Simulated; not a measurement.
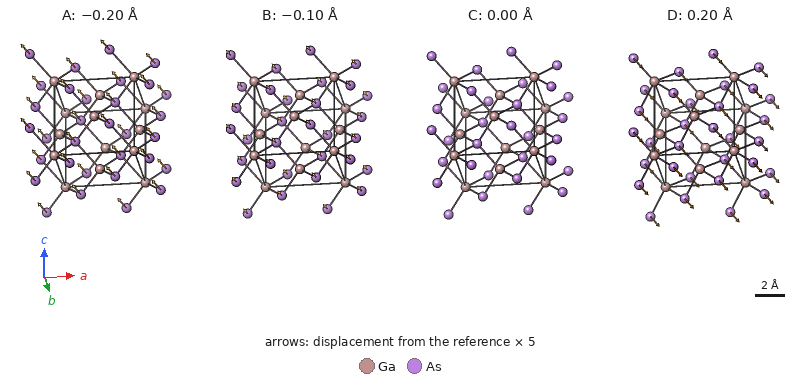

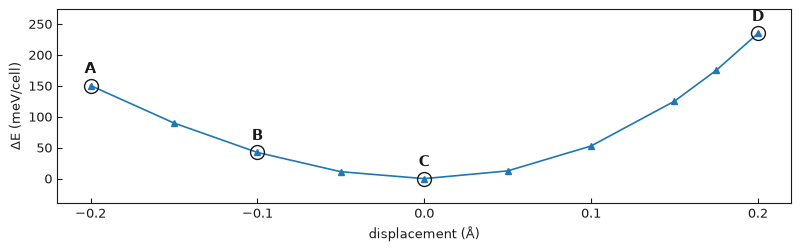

Energy scan for crystalline GaAs (F-43m), in which the whole As sublattice is shifted rigidly, towards the nearest copy of atom 1 (Ga) at 2.448 Å, all else fixed. The lettered frames are marked on the plot. A ball-and-stick model of the conventional cell (4 times the calculation's cell), seen from a free direction. Orange arrows: displacements from the reference. Lengths and directions refer to the drawn axes.

These are results of DFT PBE, scalar-relativistic, plane waves, PAW, not measurements. Set-up: plane-wave cutoff 420 eV; k-point mesh 10 × 10 × 10; occupations gaussian; smearing width 0.05 eV; no spin polarisation. Energies (free energies at the smearing named) are counted from the cell as listed in its source, which wasn't relaxed.

Read off the main features of the energy profile.

Answer. Of the computed points the lowest is at the displacement 0.00 Å, 0.0 meV/cell. A fit over the points gives a curvature at zero of about 9.5 eV/Å² per cell. The well is lopsided: at ±0.200 Å the energy is 1.6 times higher on the positive side. At the highest point the shortest interatomic distance is 2.25 Å, against 2.45 Å in the reference. The distortion takes the space group from F-43m to R3m.

Timing: 10 of the runs behind this (PBE single point; inputs of 2 atoms) took 4.1 to 9.7 s of wall time each (median 6.8 s), on one thread of Arm Neoverse V1 or Intel Xeon Platinum 8259CL (Skylake/Cascade Lake). Launch command: `dft run input.yaml --threads 1 --pin off --max-ram 2560MiB --backend cpu --events-out ev --progress --plain --runs-dir out`. The hosts were shared, and the program was a development build.
